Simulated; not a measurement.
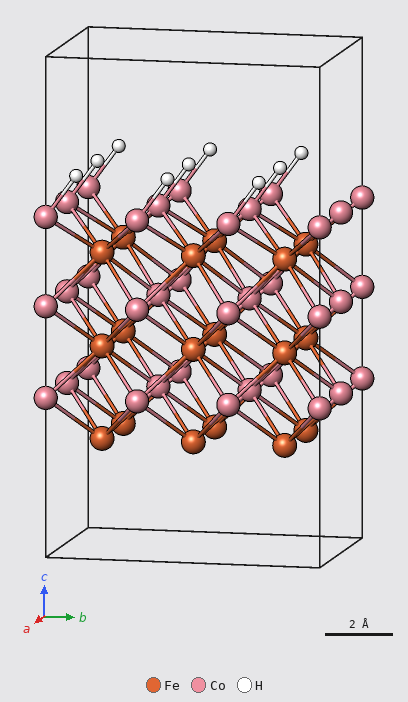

Figure 1. The input geometry (ball-and-stick view of the 2 × 3 repeat of the cell, with the vacuum cut short, seen slightly off an axis). An atom can appear more than once, as a periodic image.

# Geometry relaxation, with input and output: Fe3Co3H (part 1 of 3)

Fe3Co3H (slab, 7 atoms in the cell), computed with DFT PBEsol, scalar-relativistic, plane waves, PAW, spin-polarised.

The structure derives from an entry of the Crystallography Open Database. The input holds or restrains some coordinates. It belongs to a series of runs on one base structure; here: H over the place (0/3, 1/3) of the surface cell, its height relaxed.

Output
```
Engine: dft, aarch64-unknown-linux-gnu
Pseudopotentials: kind: paw
Pseudopotential: Fe, paw, valence charge 16, recommended cutoff 420 eV (normal), Fe.paw
Pseudopotential: Co, paw, valence charge 17, recommended cutoff 420 eV (normal), Co.paw
Pseudopotential: H, paw, valence charge 1, recommended cutoff 420 eV (normal), H.paw
Functional definition: PBEsol
  exchange = pbesol_x
  correlation = pbesol_c
Crystal: 7 atoms, lattice volume = 203.909 Å³
Basis set: ecut = 420 eV, 4051 PW (Γ), exchange–correlation on 40×40×360 points (8 copies of the dense FFT grid, shifted against one another)
Bands: 70, of which v1, the nominal top of the filled ones, is band 50 counted from 1 (49 counted from 0)
Symmetry: 2 space group operations
k-points: 36 of 100 (time reversal used)
Non-local potential: Fe, projectors of the file, l = 0: 3, l = 1: 2, l = 2: 3, l = 3: 1
Non-local potential: Co, projectors of the file, l = 0: 3, l = 1: 2, l = 2: 3, l = 3: 1
Non-local potential: H, projectors of the file, l = 0: 2, l = 1: 1
PAW form: soft (Blöchl's): semilocal exchange-correlation on the pseudo side does not see the compensation charge
PAW frozen core: Fe, regenerated for the run's functional, and the local potential with it (the file was generated under x = pbe(κ = 0.804, μ = 0.2195149727645171), c = pbe(β = 0.06672455060314922))
PAW frozen core: Co, regenerated for the run's functional, and the local potential with it (the file was generated under x = pbe(κ = 0.804, μ = 0.2195149727645171), c = pbe(β = 0.06672455060314922))
PAW one-centre angular grid: Fe, 590 points (default); XC on 64 Gauss nodes
PAW one-centre angular grid: Co, 590 points (default); XC on 64 Gauss nodes
PAW one-centre angular grid: H, 110 points (default); XC on 64 Gauss nodes
Initial density: superposition of atomic densities (neutral atoms: chi_scale 0, normalization atom)
Starting moments: Σ|m| = 15.98 μB on 7 of 7 sites
Initial wavefunctions: pseudopotential atomic-orbital guess
Functional: x = pbesol(κ = 0.804, μ = 0.12345679012345678), c = pbesol(β = 0.046)
SCF iter   1: F=—  HF=-28636.342948 eV  |F-HF|=—  |Δ(HF+E_count)|=         —  Δρ=4.89e-2 (↑2.52e-2 ↓4.89e-2)  dr2=1.46e1  dr2_m=8.18e-1  M=14.303 μB ∫|m|=14.514 μB  β_m=1.00  ethr=3.10e-3  p=-0.000 e·Å  D=-7.31e-6 V/Å  ΔV_dip=0.00 eV  dr2_dipole=1.33e0  V_vac-E_F(+/−)=7.37/7.37 eV  ⟨swp⟩=11.4  Hψ=28086  notcnv=0  defer=150
Mixer restart at iter 1: flushing history
efield: sawtooth ramp at fractional position 0.9638 (placed from the atoms, in the widest stretch of the axis that holds none; the zero of the levels goes with the place), width 0.0400; the density the first Hamiltonian is built on has a dipole p = -0.000 e·Å; the dipole correction subtracts the counter field D = -7.31e-6 V/Å, which shifts the + side's vacuum level by +0.00 eV against the − side's; the planar-averaged density in the ramp window peaks in size at 2.0e-5 e/Å³
preconditioner: auto → LDOS  [metal: Δε(μ)=0.010 eV  Ē_g=7.916 eV  σ=0.100 eV  W_gap=0.06  n_scr=48 (ndim 8)  ℏωp=18.8 eV  f_vac=0.589  D(μ)=4.36/eV (n_scr^D=16)]
spin=Collinear: LDOS preconditioning applied to the charge; magnetization (m = ρ↑ − ρ↓) channel mixes plain (no charge-response kernel on spin).
SCF iter   2: F=—  HF=-28634.925750 eV  |F-HF|=—  |Δ(HF+E_count)|=    1.42e0  Δρ=1.47e-2 (↑1.34e-2 ↓1.47e-2)  dr2=2.58e0  dr2_m=1.30e-1  M=13.959 μB ∫|m|=14.465 μB  β_m=0.33  ethr=3.10e-3  p=-0.047 e·Å  D=-4.13e-2 V/Å  ΔV_dip=1.07 eV  dr2_dipole=8.25e-1  V_vac-E_F(+/−)=6.59/5.52 eV  ⟨swp⟩=3.9  Hψ=11757  notcnv=0  defer=569
density mixer auto → msr1: a metal under ldos (density of states about μ 2.15 of a free-electron gas's, 48 screened modes)
SCF iter   3: F=—  HF=-28636.676811 eV  |F-HF|=—  |Δ(HF+E_count)|=    1.75e0  Δρ=9.26e-3 (↑8.06e-3 ↓9.26e-3)  dr2=5.57e-1  dr2_m=5.80e-2  M=13.756 μB ∫|m|=14.335 μB  β_m=0.45  ethr=2.58e-3  p=-0.069 e·Å  D=-6.09e-2 V/Å  ΔV_dip=1.58 eV  dr2_dipole=1.74e-1  V_vac-E_F(+/−)=6.19/4.61 eV  ⟨swp⟩=2.4  Hψ=6589  notcnv=0  defer=582
SCF iter   4: F=—  HF=-28638.095096 eV  |F-HF|=—  |Δ(HF+E_count)|=    1.42e0  Δρ=6.08e-3 (↑4.34e-3 ↓6.08e-3)  dr2=1.20e-1  dr2_m=3.33e-2  M=13.546 μB ∫|m|=14.204 μB  β_m=0.59  ethr=5.57e-4  p=-0.080 e·Å  D=-7.07e-2 V/Å  ΔV_dip=1.84 eV  dr2_dipole=1.28e-5  V_vac-E_F(+/−)=5.83/3.99 eV  ⟨swp⟩=2.7  Hψ=8061  notcnv=0  defer=585
SCF iter   5: F=—  HF=-28638.439398 eV  |F-HF|=—  |Δ(HF+E_count)|=         —  Δρ=7.54e-3 (↑4.46e-3 ↓7.54e-3)  dr2=3.95e-2  dr2_m=6.21e-2  M=13.317 μB ∫|m|=13.968 μB  β_m=0.59  ethr=1.20e-4  p=-0.069 e·Å  D=-6.09e-2 V/Å  ΔV_dip=1.58 eV  dr2_dipole=5.38e-3  V_vac-E_F(+/−)=5.74/4.16 eV  ⟨swp⟩=2.1  Hψ=9126  notcnv=0  defer=599
SCF iter   6: F=—  HF=-28638.486745 eV  |F-HF|=—  |Δ(HF+E_count)|=   4.73e-2  Δρ=3.25e-3 (↑3.25e-3 ↓3.17e-3)  dr2=1.02e-2  dr2_m=1.85e-2  M=13.229 μB ∫|m|=13.904 μB  β_m=0.80  ethr=3.95e-5  p=-0.066 e·Å  D=-5.88e-2 V/Å  ΔV_dip=1.53 eV  dr2_dipole=3.82e-3  V_vac-E_F(+/−)=5.71/4.18 eV  ⟨swp⟩=2.6  Hψ=10372  notcnv=0  defer=601
SCF iter   7: F=—  HF=-28638.496671 eV  |F-HF|=—  |Δ(HF+E_count)|=   9.93e-3  Δρ=2.20e-3 (↑1.95e-3 ↓2.20e-3)  dr2=2.33e-2  dr2_m=7.96e-4  M=13.165 μB ∫|m|=13.895 μB  β_m=0.62  ethr=1.02e-5  p=-0.072 e·Å  D=-6.42e-2 V/Å  ΔV_dip=1.67 eV  dr2_dipole=1.98e-3  V_vac-E_F(+/−)=5.72/4.05 eV  ⟨swp⟩=2.6  Hψ=9844  notcnv=0  defer=601
SCF iter   8: F=—  HF=-28638.490800 eV  |F-HF|=—  |Δ(HF+E_count)|=   5.87e-3  Δρ=5.21e-4 (↑4.39e-4 ↓5.21e-4)  dr2=1.48e-3  dr2_m=1.70e-4  M=13.153 μB ∫|m|=13.888 μB  β_m=0.73  ethr=1.02e-5  p=-0.072 e·Å  D=-6.36e-2 V/Å  ΔV_dip=1.65 eV  dr2_dipole=3.26e-4  V_vac-E_F(+/−)=5.70/4.05 eV  ⟨swp⟩=2.1  Hψ=9181  notcnv=0  defer=601
SCF iter   9: F=—  HF=-28638.491389 eV  |F-HF|=—  |Δ(HF+E_count)|=   5.90e-4  Δρ=2.80e-4 (↑2.14e-4 ↓2.80e-4)  dr2=3.04e-4  dr2_m=3.93e-5  M=13.158 μB ∫|m|=13.893 μB  β_m=0.81  ethr=1.48e-6  p=-0.072 e·Å  D=-6.37e-2 V/Å  ΔV_dip=1.66 eV  dr2_dipole=2.86e-5  V_vac-E_F(+/−)=5.70/4.04 eV  ⟨swp⟩=2.5  Hψ=7514  notcnv=0  defer=601
SCF iter  10: F=—  HF=-28638.491478 eV  |F-HF|=—  |Δ(HF+E_count)|=   8.89e-5  Δρ=2.47e-4 (↑2.47e-4 ↓2.39e-4)  dr2=3.29e-4  dr2_m=8.69e-6  M=13.159 μB ∫|m|=13.893 μB  β_m=0.62  ethr=3.04e-7  p=-0.072 e·Å  D=-6.40e-2 V/Å  ΔV_dip=1.66 eV  dr2_dipole=3.35e-5  V_vac-E_F(+/−)=5.70/4.03 eV  ⟨swp⟩=2.3  Hψ=8921  notcnv=0  defer=601
SCF iter  11: F=—  HF=-28638.491404 eV  |F-HF|=—  |Δ(HF+E_count)|=   7.48e-5  Δρ=6.69e-5 (↑3.91e-5 ↓6.69e-5)  dr2=1.26e-5  dr2_m=2.50e-6  M=13.158 μB ∫|m|=13.893 μB  β_m=0.68  ethr=3.04e-7  p=-0.072 e·Å  D=-6.41e-2 V/Å  ΔV_dip=1.67 eV  dr2_dipole=2.80e-6  V_vac-E_F(+/−)=5.69/4.03 eV  ⟨swp⟩=2.4  Hψ=8641  notcnv=0  defer=601
SCF iter  12: F=—  HF=-28638.491407 eV  |F-HF|=—  |Δ(HF+E_count)|=   3.48e-6  Δρ=3.01e-5 (↑2.64e-5 ↓3.01e-5)  dr2=2.69e-6  dr2_m=5.01e-7  M=13.158 μB ∫|m|=13.892 μB  β_m=0.66  ethr=1.26e-8  p=-0.072 e·Å  D=-6.43e-2 V/Å  ΔV_dip=1.67 eV  dr2_dipole=1.35e-8  V_vac-E_F(+/−)=5.70/4.02 eV  ⟨swp⟩=2.8  Hψ=8108  notcnv=0  defer=601
iter 13 did not close the SCF: its close was put off until two iterations running show no level that it waits for move by more than its bar (scf_convergence_deferred on its scf_iter line)
SCF iter  13: F=-28638.491404 eV  HF=-28638.491409 eV  |F-HF|=4.72e-6  |Δ(HF+E_count)|=   2.12e-6  Δρ=2.64e-5 (↑9.67e-6 ↓2.64e-5)  dr2=4.38e-6  dr2_m=2.95e-7  M=13.159 μB ∫|m|=13.892 μB  β_m=0.71  ethr=2.69e-9  p=-0.073 e·Å  D=-6.44e-2 V/Å  ΔV_dip=1.67 eV  dr2_dipole=8.41e-7  V_vac-E_F(+/−)=5.70/4.02 eV  ⟨swp⟩=22.1  Hψ=50969  notcnv=0
iter 14 did not close the SCF: its close was put off until two iterations running show no level that it waits for move by more than its bar (scf_convergence_deferred on its scf_iter line)
SCF iter  14: F=-28638.491409 eV  HF=-28638.491409 eV  |F-HF|=1.76e-7  |Δ(HF+E_count)|=   1.62e-7  Δρ=6.92e-6 (↑6.80e-6 ↓6.92e-6)  dr2=2.59e-7  dr2_m=2.47e-8  M=13.159 μB ∫|m|=13.892 μB  β_m=0.79  ethr=2.69e-9  p=-0.073 e·Å  D=-6.44e-2 V/Å  ΔV_dip=1.67 eV  dr2_dipole=6.08e-9  V_vac-E_F(+/−)=5.70/4.02 eV  ⟨swp⟩=13.0  Hψ=37207  notcnv=0
SCF iter  15: F=-28638.491409 eV  HF=-28638.491409 eV  |F-HF|=6.61e-7  |Δ(HF+E_count)|=   5.46e-8  Δρ=9.90e-6 (↑3.44e-6 ↓9.90e-6)  dr2=5.77e-7  dr2_m=2.48e-8  M=13.159 μB ∫|m|=13.892 μB  ethr=2.59e-10  p=-0.073 e·Å  D=-6.44e-2 V/Å  ΔV_dip=1.67 eV  dr2_dipole=1.20e-7  V_vac-E_F(+/−)=5.70/4.02 eV  ⟨swp⟩=11.6  Hψ=35932  notcnv=0
SCF 1 converged in 15 iterations: F = -28638.491409 eV  dr2 = 5.77e-7
  greatest PAW one-centre occupation: 1.003 electrons in one spin orbital (limit 2), on the Fe atom at site 0 (counted from 0), in its partial waves of l = 1
relax step   1: F+E_penalty+E_count = -28638.49140867 eV  Δ(F+E_penalty+E_count) = +0.000e0 eV  max|allowed force component| = 6.256e-1 eV/Å  Δτ_max = 0.0000 Å  (15 SCF iters, dr2 threshold 1.00e-5 eV, accepted)
Initial density: handed on by an earlier stage of this run
Starting moments: Σ|m| = 15.98 μB on 7 of 7 sites; this step starts from the density that it was given
Initial wavefunctions: those handed on with the density
iter 1 solved again at ethr=5.13e-6 eV; its pass at ethr=3.10e-3 eV (dr2=5.13e-3 eV) is discarded
SCF iter   1: F=—  HF=-28638.501650 eV  |F-HF|=—  |Δ(HF+E_count)|=         —  Δρ=2.35e-3 (↑1.59e-3 ↓2.35e-3)  dr2=4.80e-3  dr2_m=6.43e-3  M=13.154 μB ∫|m|=13.891 μB  β_m=1.00  ethr=5.13e-6  p=-0.073 e·Å  D=-6.44e-2 V/Å  ΔV_dip=1.67 eV  dr2_dipole=9.41e-4  V_vac-E_F(+/−)=5.69/4.02 eV  ⟨swp⟩=2.6  Hψ=14685  notcnv=0  defer=529
efield: sawtooth ramp at fractional position 0.9638 (handed on by an earlier solve), width 0.0400; the density the first Hamiltonian is built on has a dipole p = -0.073 e·Å; the dipole correction subtracts the counter field D = -6.44e-2 V/Å, which shifts the + side's vacuum level by +1.67 eV against the − side's; the planar-averaged density in the ramp window peaks in size at 1.7e-5 e/Å³
preconditioner: auto → LDOS  [metal: Δε(μ)=0.001 eV  Ē_g=7.381 eV  σ=0.100 eV  W_gap=0.01  n_scr=12 (ndim 8)  ℏωp=18.8 eV  f_vac=0.602  D(μ)=5.08/eV (n_scr^D=16)]
spin=Collinear: LDOS preconditioning applied to the charge; magnetization (m = ρ↑ − ρ↓) channel mixes plain (no charge-response kernel on spin).
SCF iter   2: F=—  HF=-28638.515519 eV  |F-HF|=—  |Δ(HF+E_count)|=   1.39e-2  Δρ=7.12e-4 (↑4.12e-4 ↓7.12e-4)  dr2=2.12e-3  dr2_m=1.64e-4  M=13.157 μB ∫|m|=13.883 μB  β_m=0.34  ethr=4.80e-6  p=-0.072 e·Å  D=-6.40e-2 V/Å  ΔV_dip=1.66 eV  dr2_dipole=4.68e-4  V_vac-E_F(+/−)=5.68/4.02 eV  ⟨swp⟩=3.0  Hψ=8288  notcnv=0  defer=543
density mixer auto → msr1: a metal under ldos (density of states about μ 2.30 of a free-electron gas's, 48 screened modes)
SCF iter   3: F=—  HF=-28638.515642 eV  |F-HF|=—  |Δ(HF+E_count)|=   1.22e-4  Δρ=4.04e-4 (↑4.04e-4 ↓2.82e-4)  dr2=8.07e-4  dr2_m=1.01e-4  M=13.157 μB ∫|m|=13.879 μB  β_m=0.64  ethr=2.12e-6  p=-0.072 e·Å  D=-6.36e-2 V/Å  ΔV_dip=1.65 eV  dr2_dipole=2.65e-4  V_vac-E_F(+/−)=5.67/4.02 eV  ⟨swp⟩=2.2  Hψ=6802  notcnv=0  defer=556
SCF iter   4: F=—  HF=-28638.515942 eV  |F-HF|=—  |Δ(HF+E_count)|=   3.00e-4  Δρ=2.49e-4 (↑2.49e-4 ↓1.23e-4)  dr2=4.34e-5  dr2_m=5.62e-5  M=13.155 μB ∫|m|=13.876 μB  β_m=0.80  ethr=8.07e-7  p=-0.071 e·Å  D=-6.30e-2 V/Å  ΔV_dip=1.64 eV  dr2_dipole=2.05e-9  V_vac-E_F(+/−)=5.66/4.02 eV  ⟨swp⟩=2.3  Hψ=6855  notcnv=0  defer=542
SCF iter   5: F=—  HF=-28638.515958 eV  |F-HF|=—  |Δ(HF+E_count)|=   1.62e-5  Δρ=1.17e-4 (↑9.81e-5 ↓1.17e-4)  dr2=1.87e-5  dr2_m=1.43e-5  M=13.154 μB ∫|m|=13.874 μB  β_m=0.90  ethr=4.34e-8  p=-0.071 e·Å  D=-6.30e-2 V/Å  ΔV_dip=1.64 eV  dr2_dipole=6.67e-7  V_vac-E_F(+/−)=5.66/4.02 eV  ⟨swp⟩=2.9  Hψ=9546  notcnv=0  defer=536
SCF iter   6: F=—  HF=-28638.515976 eV  |F-HF|=—  |Δ(HF+E_count)|=   1.75e-5  Δρ=1.20e-4 (↑1.20e-4 ↓8.81e-5)  dr2=5.11e-5  dr2_m=3.94e-6  M=13.153 μB ∫|m|=13.874 μB  β_m=0.74  ethr=1.87e-8  p=-0.071 e·Å  D=-6.30e-2 V/Å  ΔV_dip=1.64 eV  dr2_dipole=2.99e-6  V_vac-E_F(+/−)=5.66/4.02 eV  ⟨swp⟩=3.0  Hψ=10090  notcnv=0  defer=530
SCF iter   7: F=—  HF=-28638.515963 eV  |F-HF|=—  |Δ(HF+E_count)|=   1.31e-5  Δρ=2.68e-5 (↑2.68e-5 ↓1.27e-5)  dr2=1.96e-6  dr2_m=2.04e-7  M=13.153 μB ∫|m|=13.873 μB  β_m=0.68  ethr=1.87e-8  p=-0.071 e·Å  D=-6.30e-2 V/Å  ΔV_dip=1.64 eV  dr2_dipole=3.03e-7  V_vac-E_F(+/−)=5.66/4.02 eV  ⟨swp⟩=2.2  Hψ=8819  notcnv=0  defer=526
SCF iter   8: F=-28638.515953 eV  HF=-28638.515963 eV  |F-HF|=1.03e-5  |Δ(HF+E_count)|=   5.62e-7  Δρ=4.85e-5 (↑1.44e-5 ↓4.85e-5)  dr2=1.08e-5  dr2_m=6.68e-7  M=13.152 μB ∫|m|=13.872 μB  ethr=1.96e-9  p=-0.071 e·Å  D=-6.30e-2 V/Å  ΔV_dip=1.64 eV  dr2_dipole=4.66e-7  V_vac-E_F(+/−)=5.66/4.02 eV  ⟨swp⟩=18.1  Hψ=46957  notcnv=0
SCF 2 converged in 8 iterations: F = -28638.515953 eV  dr2 = 1.08e-5
[... from here on the iterations of each SCF are left out, up to the last one ...]
```

The PBEsol relaxation behind this (7 atoms in its input) took 3.4 min of wall time on 4 threads of Arm Neoverse V2, with a peak memory of 1.1 GiB. The command was `dft run input.yaml --threads 4 --pin off --max-ram 10240MiB --backend cpu --events-out ev --progress --plain --runs-dir out`. The host was shared, and the program was a development build.
